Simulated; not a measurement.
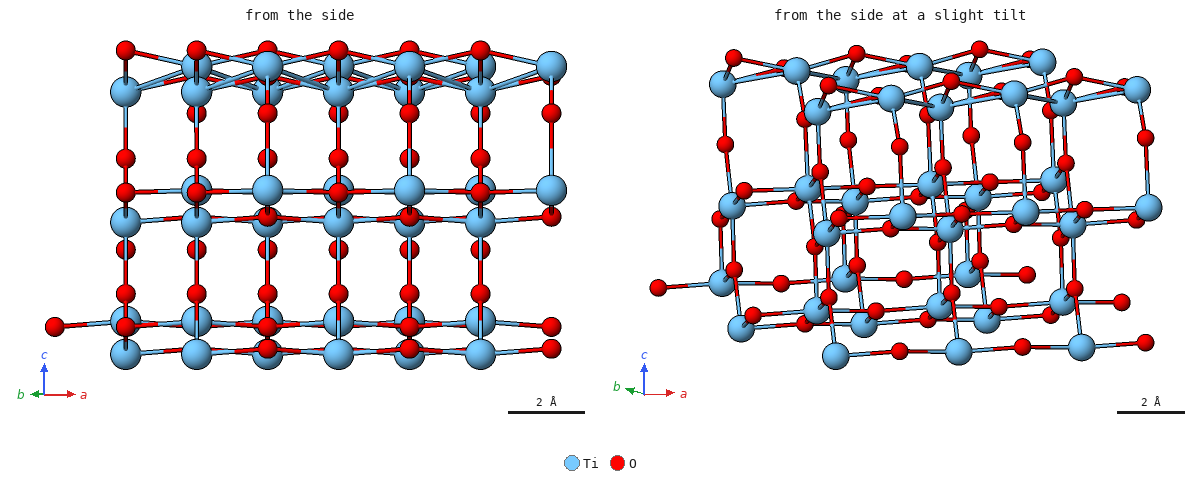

A ball-and-stick picture of a periodic slab, seen from the side and from the side at a slight tilt. The surface normal points up in side views; the vacuum is left out. 3×2 cells are drawn in the plane, with atoms at the edges repeated.

The cell holds 6 Ti, 10 O. The slab was cut from bulk TiO2 (I4_1/amd).

### What is the slab's thickness, atom centre to atom centre?

About 8 Å from the lowest to the highest atom.

### Which crystal face is exposed?

(1 0 1).

The starting point was a structure based on an entry of the Crystallography Open Database, from which, or from its relaxed cell, a slab was cut. The atoms were relaxed in a fixed cell with DFT PBEsol, scalar-relativistic, plane waves, PAW, but for eight held in place.

Some atoms or directions were held in place while the rest relaxed, and force components of up to 2.8 eV/Å remain.

Timing: a run of the PBEsol relaxation behind this (16 atoms in its input) took 9.1 min of wall time on 2 threads of Intel Xeon Platinum 8259CL (Skylake/Cascade Lake), with a peak memory of 1.2 GiB. The host was shared, so the time is rough. The program was a development build.
